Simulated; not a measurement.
The input:

```
crystal:
  lattice:
    - [2.800416293, 0.0, 0.0]
    - [0.0, 2.800416293, 0.0]
    - [0.0, 0.0, 23.401248879]
  atoms:
    - { symbol: Co, position: [0.0, 0.0, 0.3204957154], spin: 1.98 }
    - { symbol: Fe, position: [0.5, 0.5, 0.3803304769], spin: 2.99 }
    - { symbol: Co, position: [0.0, 0.0, 0.4401652385], spin: 1.98 }
    - { symbol: Fe, position: [0.5, 0.5, 0.5], spin: 2.99 }
    - { symbol: Co, position: [0.0, 0.0, 0.5598347615], spin: 1.98 }
    - { symbol: Fe, position: [0.5, 0.5, 0.6196695231], spin: 2.99 }
    - { symbol: Co, position: [0.0, 0.0, 0.6795042846], spin: 1.98 }
basis:
  ecutwfc: 420
kpoints:
  mp_grid: { grid: [12, 12, 1] }
hamiltonian:
  xc: pbesol
scf:
  occupations: { method: gaussian, width: 0.1 }
output:
  forces: true
  stress: true
  eigenvalues: true
  populations: true
  write_density: true
  write_potential: true
  elf: true
  volumetric_format: npy
magnetization:
  spin_polarized: true
efield:
  axis: 3
  dipole_correction: true
  ramp_width: 0.04
```

Run as:
```bash
dft run input.yaml --threads 2 --pin off --max-ram 5120MiB --backend cpu --events-out ev --progress --plain --runs-dir out
```

What does the potential across the slab give for the work function?

The work function is 4.12 eV, the same on both faces. The two vacuum levels agree, so the slab has no net dipole along its normal. The outermost atoms are 8.4 Å apart, which leaves 15.0 Å of vacuum in a cell 23.4 Å high.

The atoms aren't at rest in this cell (largest force 1.1 eV/Å), so the relaxed material can differ.

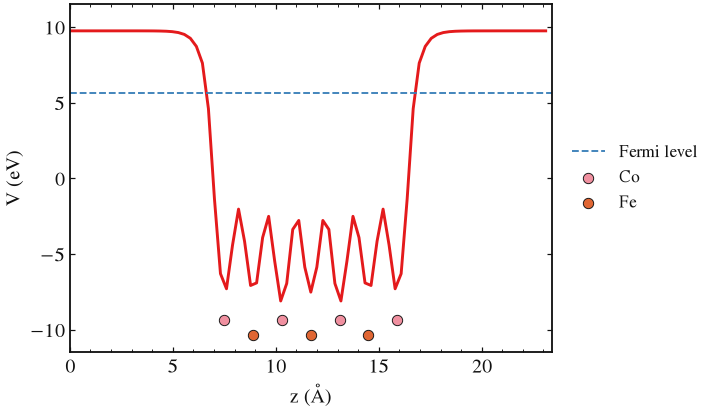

Plane-averaged electrostatic potential energy of an electron across the slab; circles at the bottom mark the heights of the atoms.

Timing: the PBEsol single point behind this (7 atoms in its input) took 43 s on 2 threads of Intel Xeon 6975P-C (Granite Rapids), with a peak memory of 0.9 GiB. The host was shared, so the time is rough. The program was a development build.
